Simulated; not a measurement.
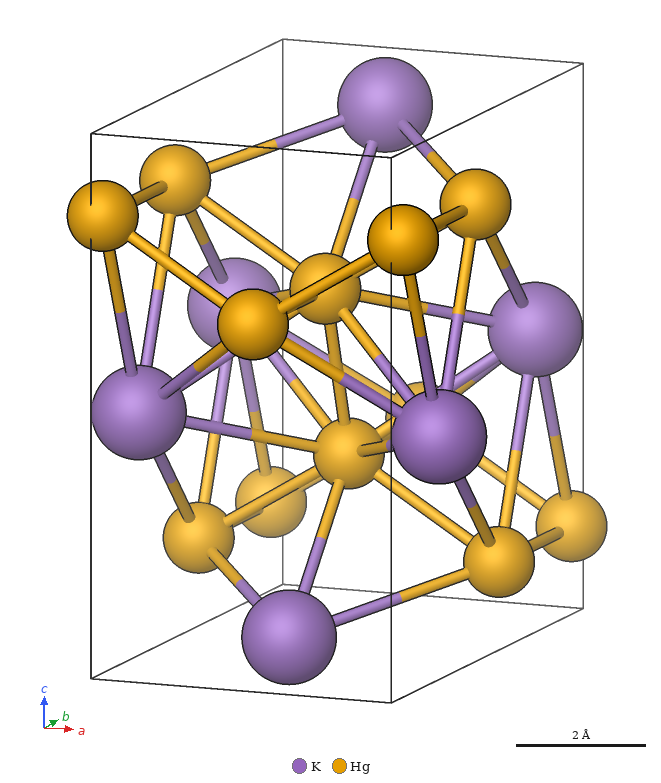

An orthographic ball-and-stick view of the structure, slightly off an axis. The frame is the conventional unit cell; atoms at its boundary are shown with their periodic copies.

Lattice: a = 5.052 Å, b = 7.979 Å, c = 8.675 Å, α = 90.00°, β = 90.00°, γ = 90.00°.

The composition is KHg$_{2}$.

Which Bravais lattice does it have?

Body-centred orthorhombic.

Which of the 230 space groups is it?

Imma (No. 74), with K on 4e and Hg on 8h.

Describe the bonded network.

The bonds build a three-dimensional framework.

Provenance: a structure based on an entry of the Crystallography Open Database. It was relaxed at fixed volume with DFT PBEsol, scalar-relativistic, plane waves, PAW.

The PBEsol fixed-volume relaxation behind this (6 atoms in its input) took 96 s of wall time on one thread of Intel Xeon Platinum 8488C (Sapphire Rapids), with a peak memory of 0.94 GiB. The host was shared, and the program was a development build.
